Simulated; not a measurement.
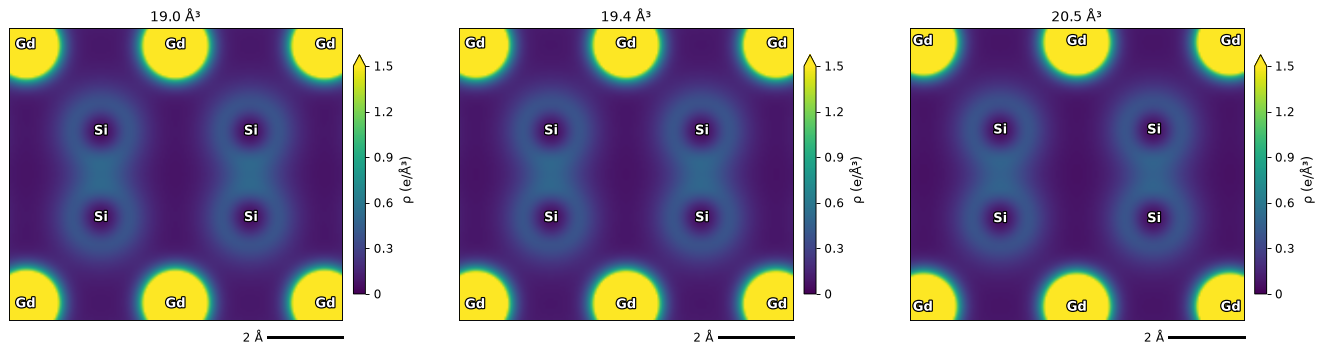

GdSi$_{2}$. The valence pseudo-density of cells scaled evenly to different volumes (given per atom above each panel), on the (110) plane of each (indices in the axes of the cell below), at one length scale and on one colour scale.

A structure from a database of computed crystals, not necessarily the ambient phase; spin-polarised.

Level of theory: Kohn-Sham DFT of a periodic cell, PBE, built-in PAW.

The largest cell:

```
Gd Si
1.0
     4.13892    0.00000    0.00000
    -2.06946    3.58441    0.00000
     0.00000    0.00000    4.15135
Gd Si
1 2
Cartesian
  0.0000 0.0000 0.0000
  0.0000 2.3896 2.0757
  2.0695 1.1948 2.0757
```

| volume (Å³/atom) | Si–Si contact in the plane (Å) | ρ at its midpoint (e/Å³) | pressure (GPa) | largest moment (μB) | 
| --- | --- | --- | --- | --- |
| 18.98 | 2.328 | 0.503 | 2.3 | 6.84 | 
| 19.37 | 2.344 | 0.491 | 0.6 | 6.84 | 
| 19.75 | 2.359 | ? | ? | ? | 
| 20.53 | 2.390 | 0.459 | −3.6 | 6.85 | 

Question: Estimate the missing row, and compare with the calculation.

Answer: Over the known rows ln ρ falls by 1.47 per Å of Si–Si distance (a least-squares line), which gives 0.480 e/Å³ at 2.359 Å; the calculation gives 0.480 e/Å³. For the pressure, a straight line in volume between the neighbouring rows gives −0.8 GPa; the calculation gives −1.0. For the largest moment, a straight line in volume between the neighbouring rows gives 6.84 μB; the calculation gives 6.84.

Run times: 4 timed runs behind this (PBE single point; inputs of 3 atoms) took 5.2 to 5.6 s of wall time each, on 2 threads of Arm Neoverse V1. Launch command: `dft run input.yaml --threads 2 --pin off --max-ram 5120MiB --backend cpu --events-out ev --progress --plain --runs-dir out`. The hosts were shared, and the program was a development build.
